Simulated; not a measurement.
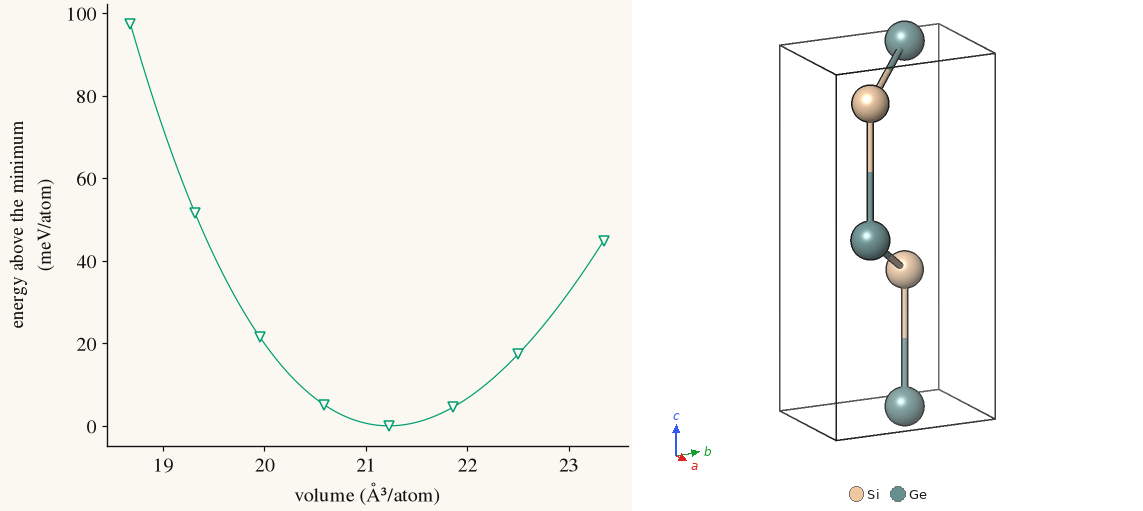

The plot gives the computed energy above the minimum against volume for SiGe, space group P6_3mc (No. 186). The conventional cell is drawn beside the plot.

The given structure:
```
Si Ge
1.0
     3.90060    0.00000    0.00000
    -1.95030    3.37802    0.00000
     0.00000    0.00000    6.44339
Si Ge
2 2
Cartesian
  1.9503 1.1260 5.6350
  0.0000 2.2520 2.4133
  1.9503 1.1260 3.2246
  0.0000 2.2520 0.0029
```

How it was computed, with an electronic-structure code: third-order Birch-Murnaghan fit to density functional energies at scaled volumes of the given relaxed cell, shape and atoms relaxed at each volume (as far as symmetry leaves them free); energies count from the fitted minimum; plane waves with PAW datasets, Γ-centred k mesh. Level: PBEsol, no spin polarisation.

```json
{"setting": "wave cutoff", "value": "420 eV"}
{"setting": "k mesh", "value": "12×12×6"}
{"setting": "occupations", "value": "Gaussian"}
{"setting": "smearing width", "value": "0.02 eV"}
```

From this curve and the settings, what does the calculation give for the pressure and gap on the k mesh at the same points?

The pressure falls from 13.74 GPa at volume 18.678 Å³/atom to −6.20 GPa at 23.347 Å³/atom, and changes sign near 21.23 Å³/atom. The gap on the k mesh stays open and runs from 0.107 eV at volume 18.678 Å³/atom to 0.136 eV at 23.347 Å³/atom, with its largest value, 0.347 eV, at 21.225 Å³/atom.

| volume (Å³/atom) | pressure (GPa) | gap on the k mesh (eV) |
| --- | --- | --- |
| 18.678 | 13.74 | 0.107 |
| 19.315 | 9.42 | 0.177 |
| 19.951 | 5.76 | 0.239 |
| 20.588 | 2.64 | 0.297 |
| 21.225 | 0.00 | 0.347 |
| 21.862 | −2.24 | 0.317 |
| 22.498 | −4.13 | 0.241 |
| 23.347 | −6.20 | 0.136 |

Limits of the calculation: a crossing between the sampled k points may be missed.

Wall times with 4 atoms in the input, where recorded: PBEsol cell relaxation, 27 s on 2 threads of Intel Xeon at 2.7 GHz; PBEsol fixed-volume relaxation (7 runs), 33 to 45 s each on one thread of Arm Neoverse V1. Launch command of the longest: `dft run input.yaml --threads 1 --pin off --max-ram 2560MiB --backend cpu --events-out ev --progress --plain --runs-dir out`. Each time covers all that its run computed. The hosts were shared, and the program was a development build.
